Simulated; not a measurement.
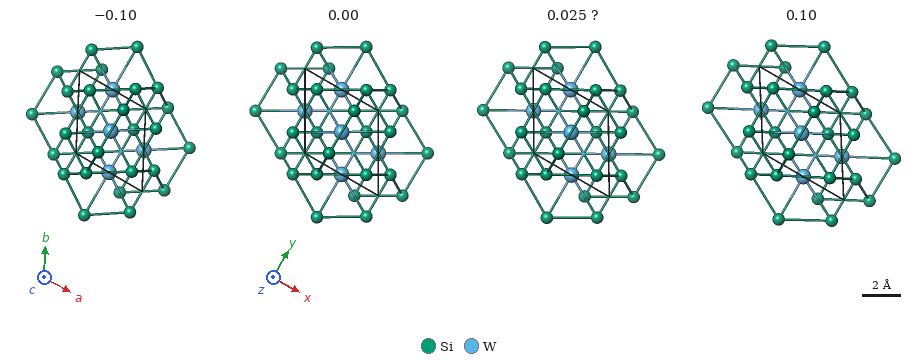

Energy scan for crystalline Si₂W (P6_222), in which the cell is strained along x alone, with the atoms kept at their fractional coordinates. x, y and z are the Cartesian axes of the input. The picture is a ball-and-stick view of the cell of the calculation, seen along the c axis.

These are results of DFT PBEsol, scalar-relativistic, plane waves, PAW, not measurements. (plane-wave cutoff 420 eV; k-point mesh 12 × 12 × 6; occupations gaussian; smearing width 0.15 eV; no spin polarisation). Energies (free energies at the smearing named) are counted from the relaxed crystal.

| strain | energy change (meV/atom) |
| --- | --- |
| −0.1000 | 249.4 |
| −0.0750 | 131.0 |
| −0.0500 | 54.3 |
| −0.0250 | 12.6 |
| 0.0000 | 0.0 |
| 0.0250 | ? |
| 0.0500 | 40.8 |
| 0.0750 | 85.2 |
| 0.0875 | 111.7 |
| 0.1000 | 140.5 |

**One row is withheld. What is its energy?**

A straight line between the two neighbours gives 20.4 meV/atom. A cubic through the four nearest rows (−0.0250, 0.0000, 0.0500, 0.0750) gives, with Lagrange weights, (−0.1667)(12.6) + (0.6667)(0.0) + (0.6667)(40.8) + (−0.1667)(85.2) = 10.9 meV/atom. The calculation gives 11.0 meV/atom, so the cubic is 0.1 meV/atom too low and the straight line 9.4 meV/atom too high, as the curve bends upwards here.

The whole profile:

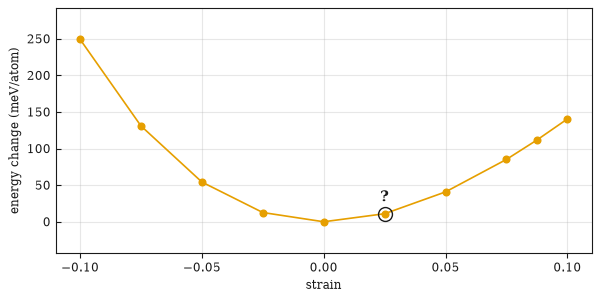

Time and hardware: 10 of the runs behind this (PBEsol single point; inputs of 9 atoms) took 12 to 50 s of wall time each (median 31 s), on 2 threads of Intel Xeon Platinum 8175M (Skylake/Cascade Lake). Launch command: `dft run input.yaml --threads 2 --pin off --max-ram 5120MiB --backend cpu --events-out ev --progress --plain --runs-dir out`. The hosts were shared, so the times are rough. The program was a development build.
